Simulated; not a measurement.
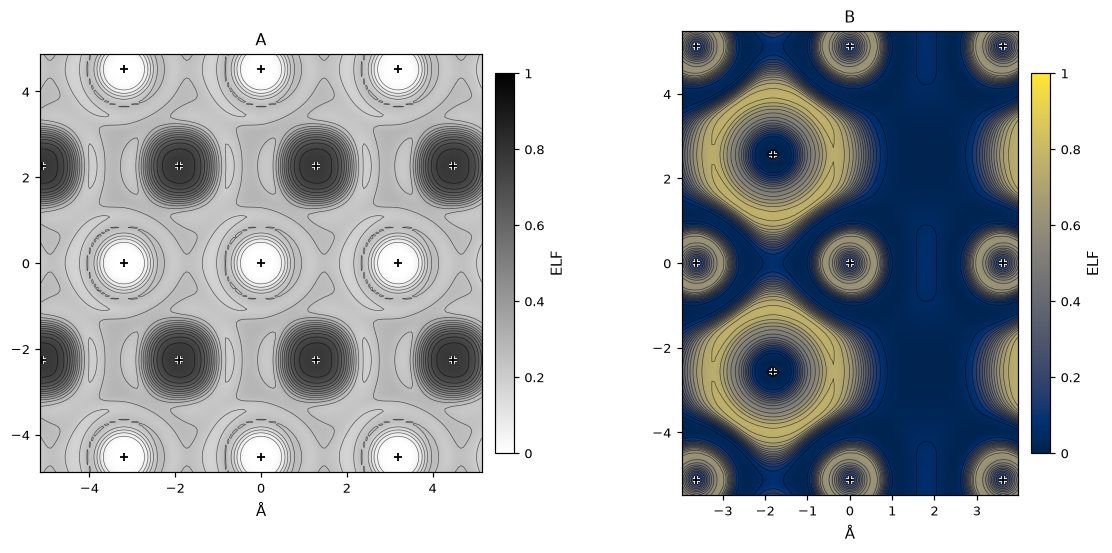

The electron localisation function of 2 systems, each on a plane through atoms (crosses mark nuclei in the plane).

These are results of an electronic-structure code, DFT PBEsol, scalar-relativistic, plane waves, PAW, not measurements.

System 1: InRh, the (11̄0) plane of the conventional cell. Space group P4mm; changed on purpose from its base cell (all Rh atoms moved +0.312 Å, as atom 2 towards its neighbour atom 2 (Rh) at 3.196 A); not relaxed (largest force 1.9 eV/Å); computed pressure about 5 GPa in this cell; computed without spin polarisation.

```
In Rh
1.0
     0.00000    3.19600    0.00000
     0.00000    0.00000    3.19600
     3.19600    0.00000    0.00000
In Rh
1 1
Direct
  0.50000 0.50000 0.50000
  0.00000 0.00000 0.90222
```

System 2: Na$_{2}$Te, the (101) plane of the conventional cell. Space group Fm-3m.

```cif
data_structure
_symmetry_space_group_name_H-M 'P 1'
_symmetry_Int_Tables_number 1
_cell_length_a 7.2455
_cell_length_b 7.2455
_cell_length_c 7.2455
_cell_angle_alpha 90.000
_cell_angle_beta 90.000
_cell_angle_gamma 90.000
_cell_volume 380.37
loop_
_atom_site_label
_atom_site_type_symbol
_atom_site_fract_x
_atom_site_fract_y
_atom_site_fract_z
_atom_site_occupancy
Na1 Na 0.25000 0.25000 0.25000 1
Na2 Na 0.75000 0.75000 0.25000 1
Na3 Na 0.75000 0.25000 0.75000 1
Na4 Na 0.25000 0.75000 0.75000 1
Na5 Na 0.75000 0.25000 0.25000 1
Na6 Na 0.25000 0.75000 0.25000 1
Na7 Na 0.25000 0.25000 0.75000 1
Na8 Na 0.75000 0.75000 0.75000 1
Te1 Te 0.00000 0.00000 0.00000 1
Te2 Te 0.50000 0.50000 0.00000 1
Te3 Te 0.50000 0.00000 0.50000 1
Te4 Te 0.00000 0.50000 0.50000 1
```

Which map belongs to which system?

Answer. Panel A is system 1, InRh: the plane holds In and Rh. In–Rh (2.60 Å): the ELF is about 0.25 at the midpoint; no localised pair shows between them. Panel B is system 2, Na$_{2}$Te: the plane holds Na and Te. Na–Te (3.14 Å): the ELF peaks at about 0.75 in the valence shell of Te, 1.4 Å from its nucleus, and is about 0.70 at the midpoint.

Wall-clock times: PBEsol cell relaxation (3 atoms), 10 s on one thread of Arm Neoverse V1; PBEsol single point (2 atoms), 26 s on one thread of Arm Neoverse V2. Launch command: `dft run input.yaml --threads 1 --pin off --max-ram 2560MiB --backend cpu --events-out ev --progress --plain --runs-dir out`. Each time covers all that its run computed. The hosts were shared with other jobs. The program was a development build.
